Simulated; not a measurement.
**InAs: single-point calculation**

The run: single-point calculation of InAs (Cmcm, 12 atoms in the cell). Method and program: DFT PBE, scalar-relativistic, plane waves, PAW, no spin polarisation.

The structure comes from a database or a generator, so it may or may not be a known phase. Figures and captions count atoms from 1; the log counts them from 0 in places.

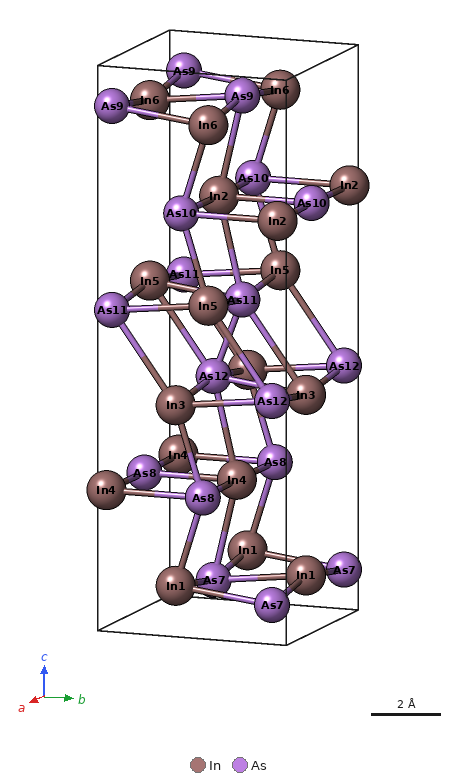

*The input geometry (ball-and-stick view of the cell 2 times as large as that of the calculation, set on its symmetry axes, seen slightly off an axis; atoms are numbered from 1 in the order of the input).*

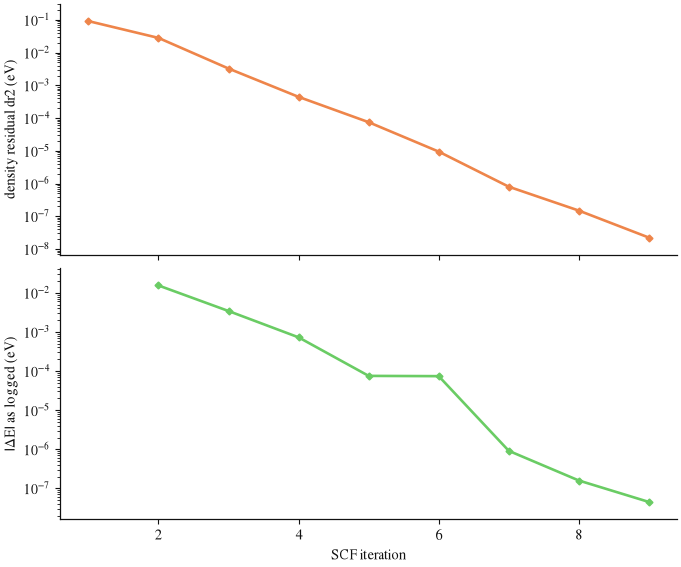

*Convergence of the self-consistent field: density residual dr2 and size of the energy change against the SCF iteration.*

The residual falls at every step.

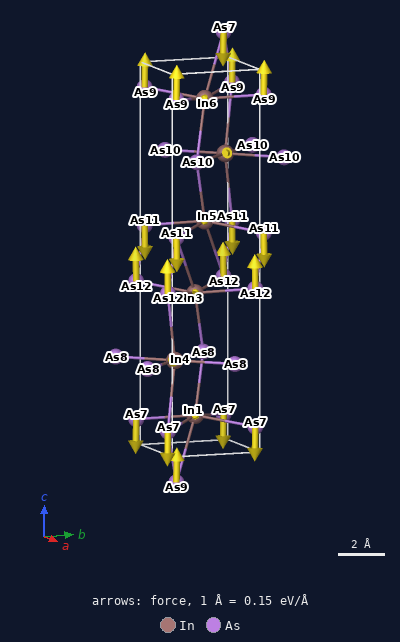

*Forces on the atoms as yellow arrows (ball-and-stick view of the cell of the calculation, seen slightly off an axis; bonded neighbours outside the cell are drawn too; atoms are numbered from 1 in the order of the input); the smallest are left out.*

The largest act on As7, As9, As11, As12 (0.23 eV/Å); In2, In4 (0.07 eV/Å). The geometry is not a stationary point of this energy.

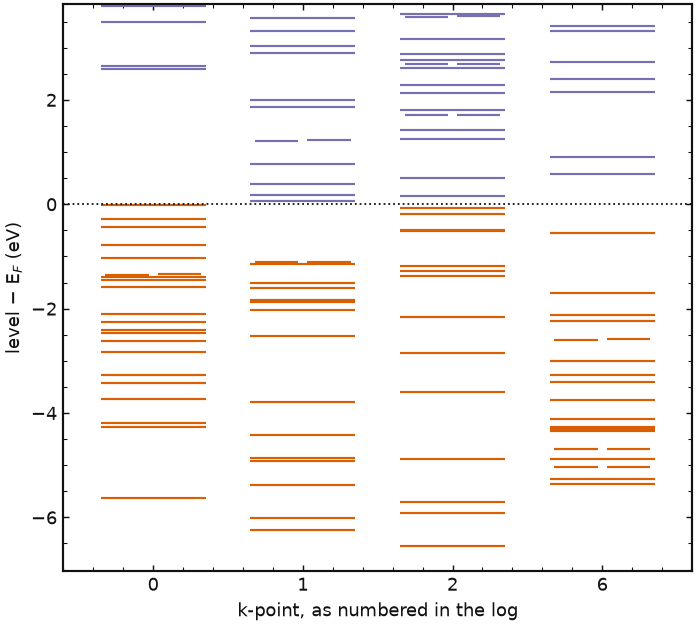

*Kohn–Sham levels near the Fermi level (dotted) at the few k-points that the log prints; levels within 0.02 eV of each other stand side by side.*

The system is metallic on the full mesh.

The input and output of the run follow.

Input file:
```yaml
crystal:
  lattice:
    - [2.86342406, -2.98646688, 0.0]
    - [2.86342406, 2.98646688, 0.0]
    - [0.0, 0.0, 16.95043945]
  atoms:
    - { symbol: In, position: [0.586514, 0.413486, 0.09028201] }
    - { symbol: In, position: [0.04682799, 0.95317201, 0.75] }
    - { symbol: In, position: [0.586514, 0.413486, 0.40971799] }
    - { symbol: In, position: [0.95317201, 0.04682799, 0.25] }
    - { symbol: In, position: [0.413486, 0.586514, 0.59028201] }
    - { symbol: In, position: [0.413486, 0.586514, 0.90971799] }
    - { symbol: As, position: [0.07609801, 0.92390199, 0.06955098] }
    - { symbol: As, position: [0.44273901, 0.55726099, 0.25] }
    - { symbol: As, position: [0.92390199, 0.07609801, 0.93044902] }
    - { symbol: As, position: [0.55726099, 0.44273901, 0.75] }
    - { symbol: As, position: [0.92390199, 0.07609801, 0.56955098] }
    - { symbol: As, position: [0.07609801, 0.92390199, 0.43044902] }
basis:
  ecutwfc: 420
kpoints:
  mp_grid: { grid: [4, 4, 1] }
hamiltonian:
  xc: pbe
scf:
  occupations: { method: gaussian, width: 0.1 }
  lower_state_search: "off"
output:
  forces: true
  stress: true
  eigenvalues: true
```

Command:
```bash
dft run input.yaml --threads 1 --pin off --max-ram 2560MiB --backend cpu --events-out ev --progress --plain --runs-dir out
```

Log:
```
Engine: dft, aarch64-unknown-linux-gnu
Pseudopotentials: kind: paw
Pseudopotential: In, paw, valence charge 13, recommended cutoff 420 eV (normal), In.paw
Pseudopotential: As, paw, valence charge 15, recommended cutoff 420 eV (normal), As.paw
Functional definition: PBE
  parameter kappa = 0.804
  parameter beta = 0.06672455060314922
  exchange = pbe_x(kappa = kappa, mu = beta*pi^2/3)
  correlation = pbe_c(beta = beta)
Crystal: 12 atoms, lattice volume = 289.904 Å³
Basis set: ecut = 420 eV, 5637 PW (Γ), exchange–correlation on 60×60×240 points (8 copies of the dense FFT grid, shifted against one another)
Bands: 101, of which v1, the nominal top of the filled ones, is band 84 counted from 1 (83 counted from 0)
Symmetry: 8 space group operations
Space group: Cmcm (ITA 63), of the structure as read, at distance tolerance 6.6e-5 Å
k-points: 7 of 16
Non-local potential: In, projectors of the file, l = 0: 2, l = 1: 2, l = 2: 2, l = 3: 2
Non-local potential: As, projectors of the file, l = 0: 2, l = 1: 2, l = 2: 3, l = 3: 1
PAW form: soft (Blöchl's): semilocal exchange-correlation on the pseudo side does not see the compensation charge
PAW one-centre angular grid: In, 590 points (default); XC on 64 Gauss nodes
PAW one-centre angular grid: As, 590 points (default); XC on 64 Gauss nodes
Initial density: superposition of atomic densities (neutral atoms: chi_scale 0, normalization atom), corrected by the library's trained network
Initial wavefunctions: pseudopotential atomic-orbital guess
Functional: x = pbe(κ = 0.804, μ = 0.2195149727645171), c = pbe(β = 0.06672455060314922)
SCF iter   1: F=—  HF=-62724.233544 eV  |F-HF|=—  |Δ(HF+E_count)|=         —  Δρ=2.68e-3  dr2=9.21e-2  ethr=1.77e-3  ⟨swp⟩=5.7  Hψ=2539  notcnv=0  defer=15
preconditioner: auto → Kerker (q_TF=auto, 2.491 Å⁻¹)  [metal: Δε(μ)=0.033 eV  Ē_g=13.434 eV  σ=0.100 eV  W_gap=0.18  n_scr=84 (ndim 8)  ℏωp=22.7 eV  f_vac=0.000  D(μ)=7.87/eV (n_scr^D=54)]
SCF iter   2: F=—  HF=-62724.218166 eV  |F-HF|=—  |Δ(HF+E_count)|=   1.54e-2  Δρ=1.65e-3  dr2=2.82e-2  ethr=5.48e-5  ⟨swp⟩=1.0  Hψ=819  notcnv=0  defer=19
SCF iter   3: F=—  HF=-62724.214748 eV  |F-HF|=—  |Δ(HF+E_count)|=   3.42e-3  Δρ=6.12e-4  dr2=3.27e-3  ethr=1.68e-5  ⟨swp⟩=2.4  Hψ=1054  notcnv=0  defer=19
SCF iter   4: F=—  HF=-62724.214021 eV  |F-HF|=—  |Δ(HF+E_count)|=   7.26e-4  Δρ=2.99e-4  dr2=4.45e-4  ethr=1.95e-6  ⟨swp⟩=2.0  Hψ=1092  notcnv=0  defer=19
SCF iter   5: F=—  HF=-62724.213946 eV  |F-HF|=—  |Δ(HF+E_count)|=   7.52e-5  Δρ=9.54e-5  dr2=7.50e-5  ethr=2.65e-7  ⟨swp⟩=2.0  Hψ=1092  notcnv=0  defer=19
SCF iter   6: F=—  HF=-62724.214020 eV  |F-HF|=—  |Δ(HF+E_count)|=   7.40e-5  Δρ=5.36e-5  dr2=9.45e-6  ethr=4.46e-8  ⟨swp⟩=2.0  Hψ=1097  notcnv=0  defer=19
SCF iter   7: F=—  HF=-62724.214021 eV  |F-HF|=—  |Δ(HF+E_count)|=   9.12e-7  Δρ=1.31e-5  dr2=8.00e-7  ethr=5.63e-9  ⟨swp⟩=2.0  Hψ=1231  notcnv=0  defer=19
SCF iter   8: F=—  HF=-62724.214021 eV  |F-HF|=—  |Δ(HF+E_count)|=   1.59e-7  Δρ=7.02e-6  dr2=1.49e-7  ethr=4.76e-10  ⟨swp⟩=2.0  Hψ=1232  notcnv=0  defer=19
SCF iter   9: F=-62724.214021 eV  HF=-62724.214021 eV  |F-HF|=2.16e-9  |Δ(HF+E_count)|=   4.50e-8  Δρ=2.54e-6  dr2=2.23e-8  ethr=5.95e-11  ⟨swp⟩=10.3  Hψ=3501  notcnv=0
SCF 1 converged in 9 iterations: F = -62724.214021 eV  dr2 = 2.23e-8
  greatest PAW one-centre occupation: 0.999 electrons in one spin orbital (limit 2), on the As atom at site 11 (counted from 0), in its partial waves of l = 2
SCF converged after 9 iterations
Free energy (F): -62724.214021 eV
Harris-Foulkes:  -62724.214021 eV  (|F-HF|=2.16e-9)
Internal energy: -62724.180552 eV  (E = F + TS)
E sigma→0 (E₀):  -62724.197286 eV
Entropy (-TS):   -0.033470 eV (-2.789 meV/atom)
Fermi energy:    10.043203 eV
--- Per-component energies (eV) ---
  E_band       = -1569.739936
  E_kinetic    = 2064.195204
  E_local      = -16897.453203  (includes V_loc(G=0)·N_el)
  E_nonlocal   = -1823.617272
  E_hartree    = 8284.572105
  E_xc         = -1767.202347
  E_vxc        = -1070.587262  (∫ρ·V_xc dr)
  E_paw        = -35930.368088  (= ΣΔE_a)
  E_vpaw       = -411.417946  (= ΣTr[D̂ρ^β])
  E_aug_tail   = 0.000203  (compensation charges beyond the density's cutoff)
  E_ewald      = -16654.307153
  E_smearing   = -0.033470  (= −TS)
  E_closure    = -0.000000  (closes the sum)
  Σ components = -62724.214021   (vs F -62724.214021, Δ=0.00e0)
--- Forces (eV/Å), atoms counted from 1 ---
  atom   1  In    -0.00000000     0.02275990    -0.02277584
  atom   2  In    -0.00000000     0.07482022    -0.00000000
  atom   3  In    -0.00000000     0.02275990     0.02277584
  atom   4  In     0.00000000    -0.07482022     0.00000000
  atom   5  In     0.00000000    -0.02275990    -0.02277584
  atom   6  In     0.00000000    -0.02275990     0.02277584
  atom   7  As     0.00000000    -0.00859034    -0.23180576
  atom   8  As    -0.00000000     0.00764484    -0.00000000
  atom   9  As    -0.00000000     0.00859034     0.23180576
  atom  10  As     0.00000000    -0.00764484     0.00000000
  atom  11  As     0.00000000     0.00859034    -0.23180576
  atom  12  As    -0.00000000    -0.00859034     0.23180576
  max |Σ_I F_I| component: 4.51e-17 eV/Å
--- Stress (GPa, compression-positive) ---
       -1.516429       0.000000       0.000000
        0.000000       1.523735       0.000000
        0.000000       0.000000      -0.016365
  P = ⅓ Tr σ = -0.0030 GPa (-0.030 kbar)
--- Band table (eV; the first three rows and the last of 7) ---
  k-point 0: bands = ["-25.7495", "-25.7495", "-25.7037", "-25.7037", "-25.6933", "-25.6933", "-25.6742", "-25.6742", "-25.6637", "-25.6637", "-25.6615", "-25.6615", "-25.6418", "-25.6418", "-25.6399", "-25.6399", "-25.6368", "-25.6368", "-25.6367", "-25.6367", "-25.3988", "-25.3988", "-25.3919", "-25.3919", "-25.3847", "-25.3847", "-25.3808", "-25.3808", "-25.3793", "-25.3792", "-4.7566", "-4.7301", "-4.7235", "-4.6347", "-4.6261", "-4.5828", "-4.5764", "-4.5716", "-4.5697", "-4.5627", "-4.5486", "-4.5480", "-4.5461", "-4.5431", "-4.5412", "-4.5339", "-4.5294", "-4.5253", "-4.5094", "-4.5088", "-4.4921", "-4.4842", "-4.4610", "-4.4537", "-4.4532", "-4.4484", "-4.4465", "-4.4452", "-4.4404", "-4.4189", "-2.6846", "-2.5177", "-1.6873", "-1.0420", "-0.2789", "0.4545", "4.4161", "5.7736", "5.8612", "6.3059", "6.6241", "6.7804", "7.2110", "7.4165", "7.5845", "7.6274", "7.7916", "7.9361", "8.4539", "8.5925", "8.6419", "8.6921", "8.6988", "9.0055", "9.2700", "9.6164", "9.7620", "10.0230", "12.6259", "12.6857", "13.5335", "13.8482", "13.9834", "14.0477", "14.2087", "14.3191", "14.7159", "14.8569", "14.8791", "15.6636", "15.8803"]
  k-point 1: bands = ["-25.7495", "-25.7495", "-25.7037", "-25.7037", "-25.6933", "-25.6933", "-25.6742", "-25.6742", "-25.6637", "-25.6637", "-25.6614", "-25.6614", "-25.6419", "-25.6419", "-25.6396", "-25.6396", "-25.6368", "-25.6368", "-25.6365", "-25.6365", "-25.3986", "-25.3986", "-25.3919", "-25.3919", "-25.3847", "-25.3847", "-25.3808", "-25.3808", "-25.3789", "-25.3789", "-4.7239", "-4.7089", "-4.6841", "-4.6230", "-4.6124", "-4.5838", "-4.5807", "-4.5760", "-4.5727", "-4.5674", "-4.5620", "-4.5524", "-4.5449", "-4.5415", "-4.5396", "-4.5346", "-4.5305", "-4.5191", "-4.5148", "-4.5017", "-4.4958", "-4.4882", "-4.4659", "-4.4650", "-4.4565", "-4.4521", "-4.4462", "-4.4424", "-4.4327", "-4.4217", "-2.3527", "-2.2308", "-1.3267", "-0.8471", "-0.0281", "0.4710", "3.7975", "4.0402", "4.6574", "5.1179", "5.1907", "5.6171", "6.2600", "7.5224", "8.0207", "8.1615", "8.2010", "8.4313", "8.5296", "8.9032", "8.9322", "8.9375", "10.1047", "10.2114", "10.4234", "10.8233", "11.2501", "11.2653", "11.9049", "12.0364", "12.9491", "13.0681", "13.3641", "13.6062", "14.0879", "14.2143", "14.2229", "14.6379", "14.8641", "15.1600", "15.2932"]
  k-point 2: bands = ["-25.7494", "-25.7494", "-25.7037", "-25.7037", "-25.6933", "-25.6933", "-25.6742", "-25.6742", "-25.6637", "-25.6637", "-25.6613", "-25.6613", "-25.6419", "-25.6419", "-25.6393", "-25.6393", "-25.6368", "-25.6368", "-25.6363", "-25.6363", "-25.3985", "-25.3985", "-25.3920", "-25.3920", "-25.3848", "-25.3848", "-25.3808", "-25.3808", "-25.3786", "-25.3786", "-4.6941", "-4.6887", "-4.6472", "-4.6272", "-4.6078", "-4.5998", "-4.5922", "-4.5886", "-4.5787", "-4.5784", "-4.5760", "-4.5450", "-4.5450", "-4.5449", "-4.5288", "-4.5263", "-4.5223", "-4.5125", "-4.5092", "-4.5090", "-4.4987", "-4.4953", "-4.4741", "-4.4641", "-4.4614", "-4.4496", "-4.4457", "-4.4231", "-4.4194", "-4.4187", "-1.8735", "-1.8557", "-0.7425", "-0.6834", "0.2575", "0.2641", "2.8346", "2.9461", "3.4882", "4.1326", "4.3461", "5.1692", "6.4456", "7.1897", "7.8785", "8.6630", "8.7604", "8.8535", "9.5236", "9.5551", "9.8648", "9.9703", "10.1946", "10.5429", "11.2985", "11.4586", "11.7608", "11.7627", "11.8450", "12.1690", "12.3250", "12.6566", "12.7237", "12.7389", "12.8016", "12.9152", "13.2170", "13.6377", "13.6531", "13.6885", "13.9214"]
  k-point 6: bands = ["-25.7493", "-25.7493", "-25.7037", "-25.7037", "-25.6934", "-25.6934", "-25.6741", "-25.6741", "-25.6637", "-25.6637", "-25.6613", "-25.6613", "-25.6423", "-25.6422", "-25.6387", "-25.6387", "-25.6370", "-25.6370", "-25.6360", "-25.6360", "-25.3984", "-25.3984", "-25.3921", "-25.3921", "-25.3849", "-25.3849", "-25.3811", "-25.3811", "-25.3780", "-25.3780", "-4.8060", "-4.7732", "-4.7205", "-4.7185", "-4.7105", "-4.6840", "-4.6774", "-4.6150", "-4.6126", "-4.5994", "-4.5822", "-4.5647", "-4.5393", "-4.5386", "-4.5358", "-4.5234", "-4.5001", "-4.4849", "-4.4755", "-4.4750", "-4.4750", "-4.4735", "-4.4630", "-4.4623", "-4.4608", "-4.4411", "-4.4375", "-4.4137", "-4.3858", "-4.3857", "-1.1241", "-1.1237", "0.1118", "0.1135", "0.9018", "0.9423", "4.6878", "4.7841", "5.0104", "5.0167", "5.1619", "5.3556", "5.3564", "5.7009", "5.7462", "5.7729", "5.9248", "6.2852", "6.6301", "6.7756", "7.0393", "7.4386", "7.4527", "7.8097", "7.9211", "8.3347", "9.4879", "10.6221", "10.9574", "12.2018", "12.4489", "12.7608", "13.3588", "13.4645", "14.9660", "15.0134", "15.1445", "16.2092", "16.6992", "17.0586", "17.1141"]
```

Key numbers:

| quantity | value |
| --- | --- |
| outcome | converged |
| space group (tolerance 0.01 Å) | Cmcm (63) |
| electrons treated | 168 |
| free energy | −62724.2140 eV |
| Fermi energy | 10.043 eV |
| gap on the k-point mesh | none (metallic) |
| pressure | 0.00 GPa |
| largest force (length of the vector) | 0.232 eV/Å |
| hardware | 1 thread of Arm Neoverse V2, 256 GiB of memory available, shared host |
| wall time | 14 s |
| peak memory | 0.61 GiB |
